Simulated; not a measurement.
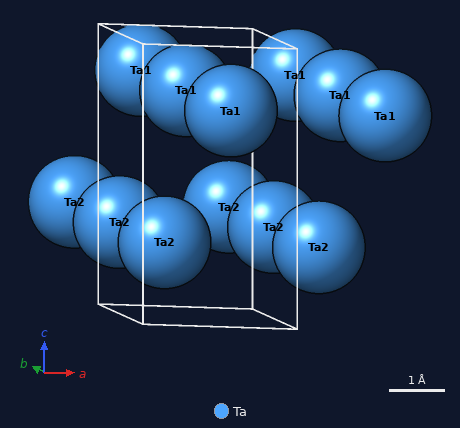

Crystalline Ta (set up in P6_3/mmc), before the relaxation. A spheres-only model of the cell of the calculation, repeated 2 × 3 × 1 with one cell outlined, seen slightly off an axis.

Theory: DFT PBEsol, scalar-relativistic, plane waves, PAW.

Input file:
```yaml
crystal:
  lattice:
    - [2.9003720726, 0.0, 0.0]
    - [-1.4501860363, 2.5117958953, 0.0]
    - [0.0, 0.0, 5.166274]
  atoms:
    - { symbol: Ta, position: [0.66666667, 0.33333333, 0.75] }
    - { symbol: Ta, position: [0.33333333, 0.66666667, 0.25] }
basis:
  ecutwfc: 420
kpoints:
  mp_grid: { grid: [18, 18, 8] }
hamiltonian:
  xc: pbesol
scf:
  occupations: { method: gaussian, width: 0.1 }
output:
  forces: true
  stress: true
  eigenvalues: true
relax:
  adjacent_minimum: "off"
  f_tol: 0.005
  max_steps: 80
  cell: { stress_tol: 0.05 }
```

Run as
```bash
dft run input.yaml --threads 1 --pin off --max-ram 2560MiB --backend cpu --events-out ev --progress --plain --runs-dir out
```

> Where does the relaxation end?

Over 2 accepted moves (4 points after the start) the energy falls by 32.1 meV per cell of the calculation. All forces vanish by symmetry, so only the cell relaxes. The pressure goes from −7.12 to −0.03 GPa. The line search rejected the trial step at point 1 of the run, counted from 0. The SCF was repeated once at an unchanged geometry on a basis and grid sized afresh for the cell, which shifted the energy by 0.4 meV per cell of the calculation at most. No atom moves by more than 0.005 Å relative to the cell. The volume changes by −3.7 %, with a = b 2.900 → 2.867 Å (−1.2 %), c 5.166 → 5.091 Å (−1.4 %). Near-neighbour distances that change, for instance: Ta1–Ta2 3.078 → 3.037 Å, Ta1–Ta1 2.900 → 2.867 Å. The space group stays P6_3/mmc (No. 194).

The end point in the same view:

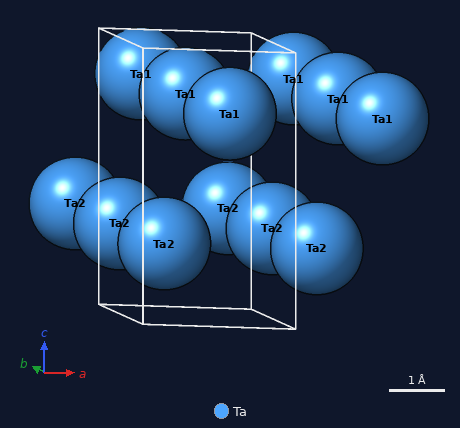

Cost: a run of the PBEsol cell relaxation behind this (2 atoms in its input) took 34 s on one thread of Arm Neoverse V1, with a peak memory of 0.37 GiB. The host was shared with other jobs. The program was a development build.
